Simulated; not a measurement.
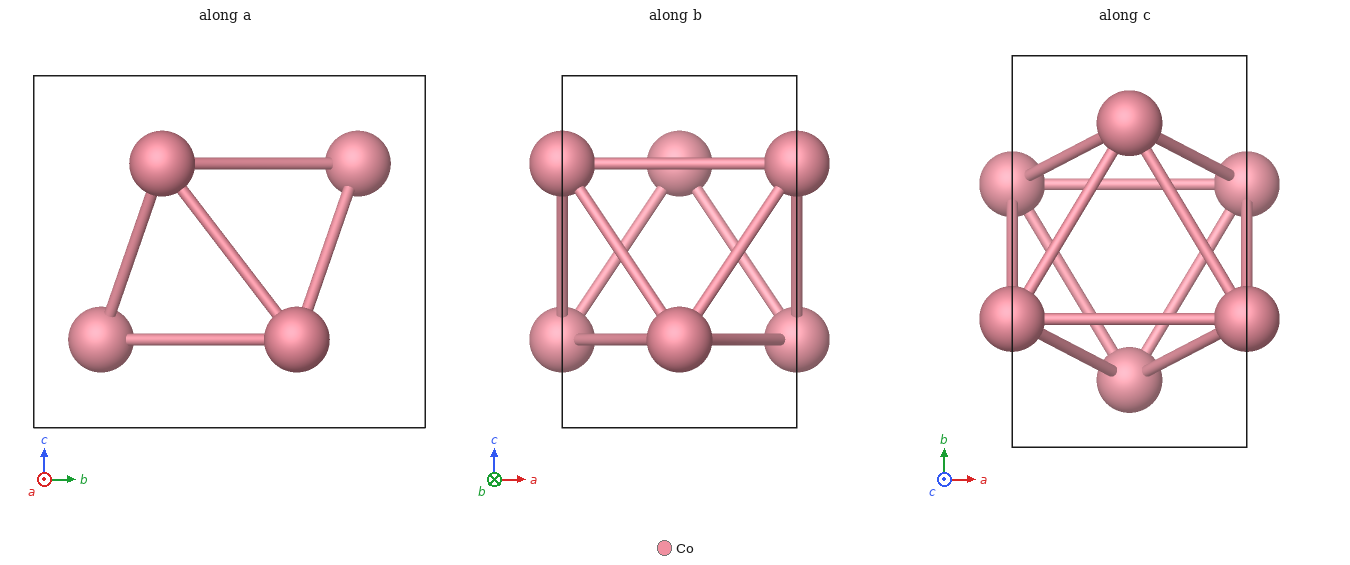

The figure gives a ball-and-stick picture of the atoms, viewed along the a axis, along the b axis and along the c axis. Lines trace the edges of the conventional unit cell.

Lattice: a = 2.579 Å, b = 4.302 Å, c = 3.868 Å, α = 90.00°, β = 90.00°, γ = 90.00°.

> How many atoms belong to the cell?

4 (cobalt), counting shared atoms by their share.

> Identify the Bravais lattice.

Base-centred orthorhombic.

> Name the space group.

Cmcm (No. 63), with Co on 4c.

> Does the bonding give isolated units, chains, sheets or a framework?

The bonds build a three-dimensional framework.

It goes back to a structure listed in the Materials Project. It was relaxed with the program, DFT PBE, scalar-relativistic, plane waves, PAW under a constraint or pressure on the cell, so some stress remains.

Timing: the PBE cell relaxation behind this (6 atoms in its input) took 89 s of wall time on 8 threads of Arm Neoverse V2, with a peak memory of 1.6 GiB. The host was shared, so the time is rough. The program was a development build.
